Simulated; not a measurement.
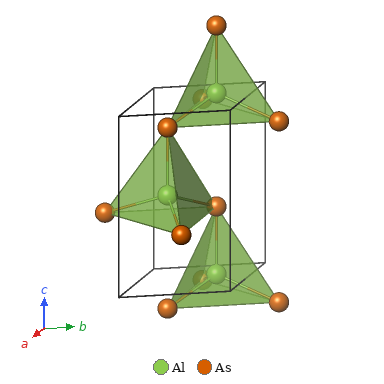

System: AlAs, space group P6_3mc (No. 186). The picture shows the cell.

Input of the run:
```
crystal:
  lattice:
    - [3.8539961014, 0.0, 0.0]
    - [-1.9269980507, 3.3376585299, 0.0]
    - [0.0, 0.0, 6.347150258]
  atoms:
    - { symbol: Al, position: [0.3333333333, 0.6666666667, 0.001089209] }
    - { symbol: Al, position: [0.6666666667, 0.3333333333, 0.501089209] }
    - { symbol: As, position: [0.3333333333, 0.6666666667, 0.374910791] }
    - { symbol: As, position: [0.6666666667, 0.3333333333, 0.874910791] }
basis:
  ecutwfc: 420
kpoints:
  mp_grid: { grid: [12, 12, 4] }
hamiltonian:
  xc: lda
scf:
  occupations: { method: fixed }
output:
  forces: true
  stress: true
  eigenvalues: true
  polarization: {}
elastic:
  mode: relaxed_ion
  stencil: two_point
```

Command:
```bash
dft run input.yaml --threads 1 --pin off --max-ram 3072MiB --backend cpu --events-out ev --progress --plain --runs-dir out
```

Calculation: proper piezoelectric stress tensor of an insulator from Berry phases at small strains, Voigt columns xx yy zz yz xz xy, Cartesian axes of the cell vectors; plane waves with PAW datasets, Γ-centred k mesh. Level: LDA, no spin polarisation.

```csv
setting,value
wave cutoff,420 eV
k mesh,12×12×4
occupations,fixed
pressure,8 GPa
ions,relaxed
strain amplitude,0.002
```

What does the calculation give for the piezoelectric tensor e in Voigt notation?

The largest component is e33 = 0.291 C/m². Five components exceed 1 % of the largest: e15 = −0.136, e24 = −0.136, e31 = −0.167, e32 = −0.167, e33 = 0.291 C/m².

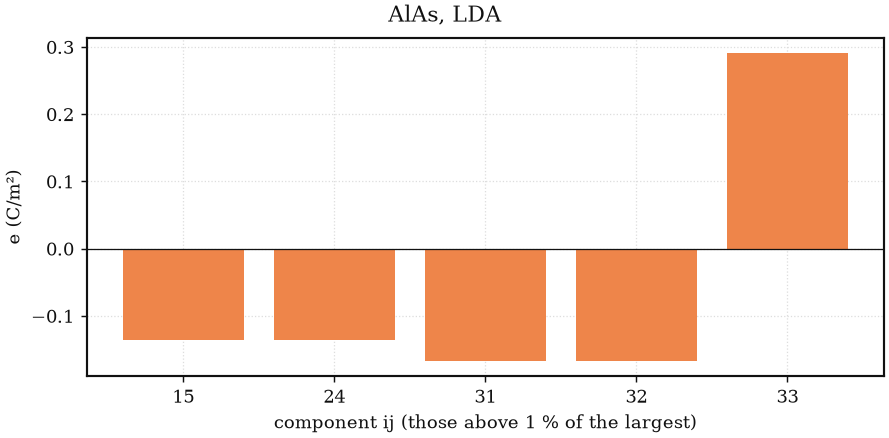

The LDA elastic-constant run behind this (4 atoms in its input) took 10 min of wall time on one thread of Arm Neoverse V1, with a peak memory of 0.65 GiB. The host was shared, so the time is rough. The program was a development build.
